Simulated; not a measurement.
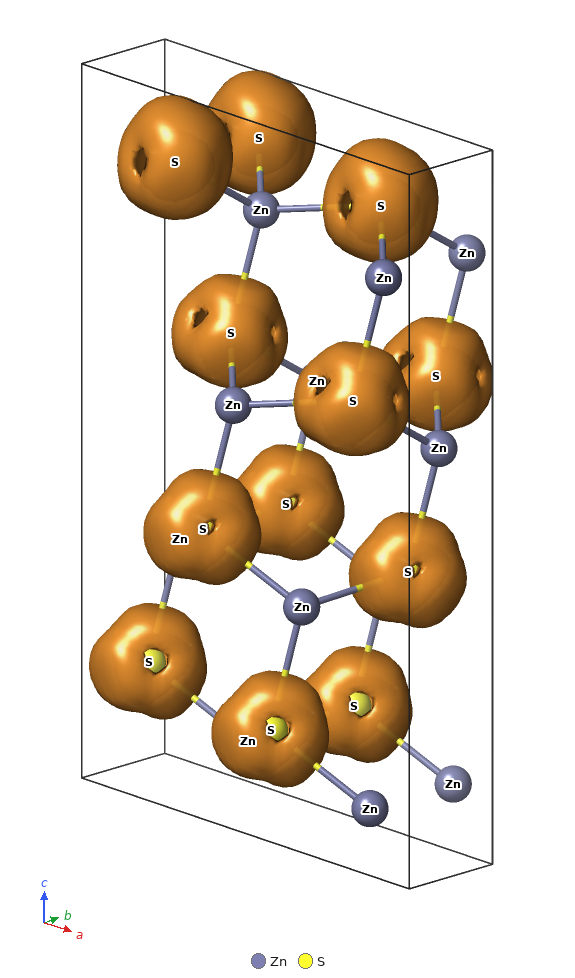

Figure 1: ZnS. Isosurface of the ELF at 0.8 (orange), seen slightly off an axis. Core shells and regions of very low density are left out. Sticks mark near contacts.

Space group Cm; not relaxed (largest force 0.5 eV/Å).

These are results of DFT r2SCAN, scalar-relativistic, plane waves, PAW, not measurements.

```xyz
16
Lattice="0.0000 6.5969 0.0000 3.8087 0.0000 0.0000 0.0000 -3.2985 -12.4665" Properties=species:S:1:pos:R:3 pbc="T T T"
Zn    1.9044    0.0000   -4.2852
Zn    0.0000    3.2985   -4.2852
Zn    1.9044    0.0000  -10.5185
Zn    0.0000    3.2985  -10.5185
Zn    1.9044    2.1990   -1.1691
Zn    0.0000    5.4974   -1.1691
Zn    1.9044    4.3980   -7.4023
Zn    0.0000    1.0995   -7.4023
S     1.9044    0.0000   -1.9524
S     0.0000    3.2985   -1.9524
S     1.9044    0.0000   -8.1856
S     0.0000    3.2985   -8.1856
S     1.9044    2.1990  -11.2980
S     0.0000   -1.0995  -11.2980
S     1.9044    4.3979   -5.0648
S     0.0000    1.0995   -5.0648
```

**Identify the bonds, lone pairs and shells in this picture.**

The surface consists of eight regions wrapped around S (the valence shell of each), counted in one cell of 16 atoms. Regions shared between cells count once. Profiles from the grid: Zn–S (2.33 Å): the ELF peaks at about 0.90 in the valence shell of S, 0.9 Å from its nucleus, and is about 0.55 at the midpoint.

The r2SCAN single point behind this (8 atoms in its input) took 44 s on 2 threads of Arm Neoverse V2, with a peak memory of 0.83 GiB. Launch command: `dft run input.yaml --threads 2 --pin off --max-ram 5120MiB --backend cpu --events-out ev --progress --plain --runs-dir out`. The host was shared, and the program was a development build.
